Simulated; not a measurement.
## Electronic structure of HgO in real space

Input file:

```
crystal:
  lattice:
    - [-1.6888340615, 2.4843709193, 1.6834562892]
    - [1.6888340615, -2.4843709193, 1.6834562892]
    - [1.6888340615, 2.4843709193, -1.6834562892]
  atoms:
    - { symbol: Hg, position: [0.0852732688, 0.0852732688, 0.0] }
    - { symbol: O, position: [0.5847267312, 0.0847267312, 0.5] }
basis:
  ecutwfc: 420
kpoints:
  mp_grid: { grid: [18, 18, 18] }
hamiltonian:
  xc: pbesol
scf:
  occupations: { method: gaussian, width: 0.1 }
output:
  forces: true
  stress: true
  eigenvalues: true
  write_density: true
  write_potential: true
  elf: true
  volumetric_format: npy
relax:
  adjacent_minimum: "off"
  f_tol: 0.005
  max_steps: 80
  cell: { stress_tol: 0.05 }
```

Command:

```sh
dft run input.yaml --threads 1 --pin off --max-ram 2560MiB --backend cpu --events-out ev --progress --plain --runs-dir out
```

Below, planes, directions and counts refer to the conventional cell (a = 3.38 Å, b = 3.38 Å, c = 4.95 Å, α = 90.00°, β = 90.00°, γ = 90.00°).

The fields are those of the run's last geometry, not of the input's.

Space group I4/mmm.

The calculation used DFT PBEsol, scalar-relativistic, plane waves, PAW.

Core electrons are frozen (PAW), and the valence fields are smoothed inside the atomic spheres.

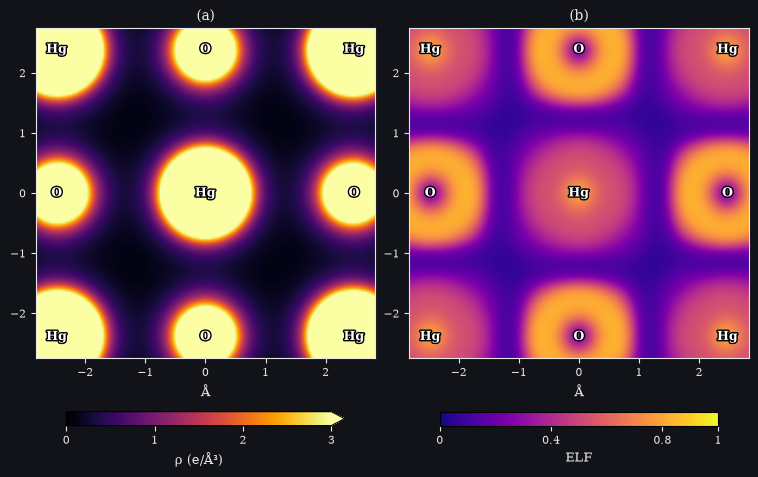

Figure 1. (a) valence charge density (pseudo); (b) electron localisation function on the (110) plane of the conventional cell.

Interpret the plot.

The section cuts through Hg and O sites. Hg–O (2.39 Å): the density is about 0.42 e/Å³ at the midpoint; the ELF is about 0.15 at the midpoint: no localised pair shows between them. Hg–O (2.47 Å): ρ is about 0.35 e/Å³ halfway; the ELF is about 0.15 at the midpoint (no localised pair shows between them). Between the atoms the lowest density in this plane is 0.1 e/Å³. The features right at Hg lie inside the PAW spheres, where the map follows smoothed inner orbitals and isn't to be read closely.

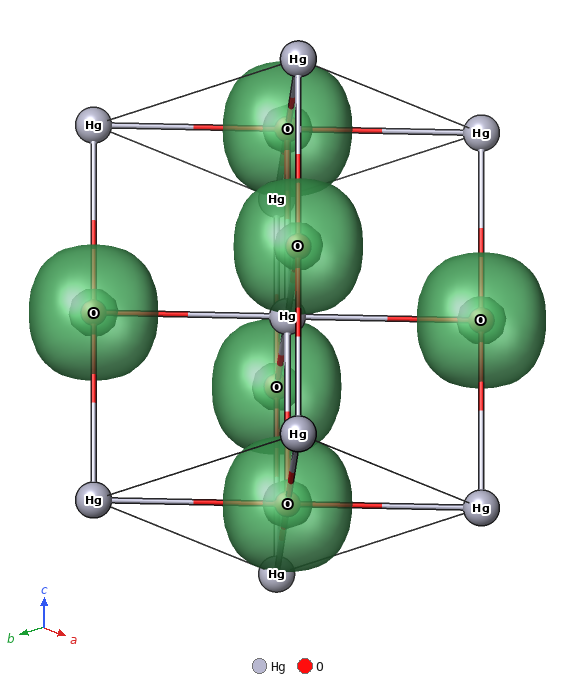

Figure 2. Isosurface of the ELF at 0.65 (green), seen at an oblique angle. Core shells and regions of very low density are left out. Sticks mark near contacts.

Describe the localisation domains.

The ELF exceeds this value in two regions wrapped around O (the valence shell of each), counted in one cell of 4 atoms. Any copies at cell faces, edges or corners count once.

Does the calculation give a band gap?

It has no gap at the Fermi level in this calculation.

Time and hardware: a run of the PBEsol cell relaxation behind this (2 atoms in its input) took 2.9 min on one thread of Arm Neoverse V2, with a peak memory of 0.73 GiB. The host was shared, and the program was a development build.
